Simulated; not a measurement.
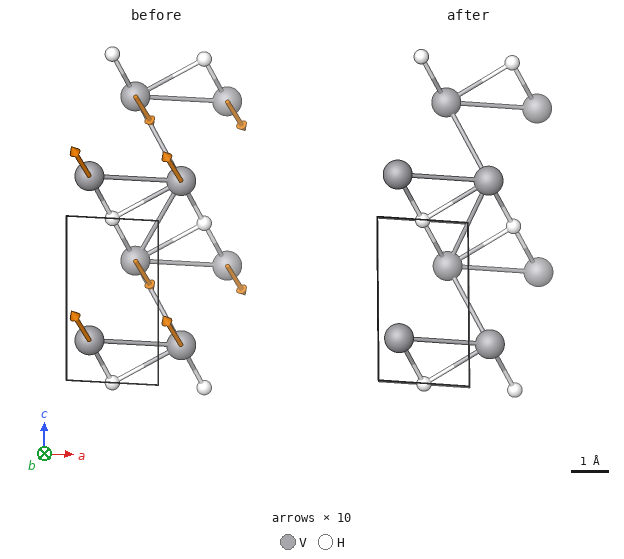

The structure of a crystal of V2H (set up in C2/m) (coarse preliminary run) before (left) and after (right) a relaxation, at one scale. The orange arrows give the displacements (the part carried along by the change of the cell is left out), 10 times their true length.

A ball-and-stick model of the cell of the calculation, repeated 2 × 1 × 2 with one cell outlined, seen along the b axis.

Method: DFT PBE, scalar-relativistic, plane waves, PAW. Set-up: plane-wave cutoff 420 eV; k-point mesh 8 × 8 × 4; occupations gaussian; smearing width 0.1 eV; no spin polarisation; cell and atoms relaxed; force threshold 0.05 eV/Å; at most 70 steps.

### What changed between the two?

The energy falls by 83.1 meV per atom in 4 accepted moves (5 points after the start). The largest force component goes from 1.5 to 0.0052 eV/Å. Pressure: −1.76 GPa at the start and −0.02 GPa at the end. The SCF was repeated once at an unchanged geometry on a basis and grid sized afresh for the cell, which shifted the energy by 0.2 meV per atom at most. The largest moves relative to the cell, 0.12 Å, are those of V atoms. H stays in place. Cell: a = b 2.688 → 2.664 Å (−0.9 %), c 4.460 → 4.446 Å (−0.3 %), α 94.6° → 96.0°, β 94.6° → 96.0°, γ 67.9° → 67.4°. Volume −2.7 %. Some distances before and after: V–V 2.688 → 2.531 Å, H–V 1.651 → 1.789 Å, V–V 2.688 → 2.824 Å, V–V 2.999 → 2.933 Å. Bond angles that change, for instance: V–H–V 90.0° → 93.4°, V–H–V 90.0° → 86.6°. The space group stays C2/m (No. 12).

The PBE cell relaxation behind this (3 atoms in its input) took 8.2 s of wall time on 2 threads of Arm Neoverse V1, with a peak memory of 0.33 GiB. The command was `dft run input.yaml --threads 2 --pin off --max-ram 5120MiB --backend cpu --events-out ev --progress --plain --runs-dir out`. The host was shared, and the program was a development build.
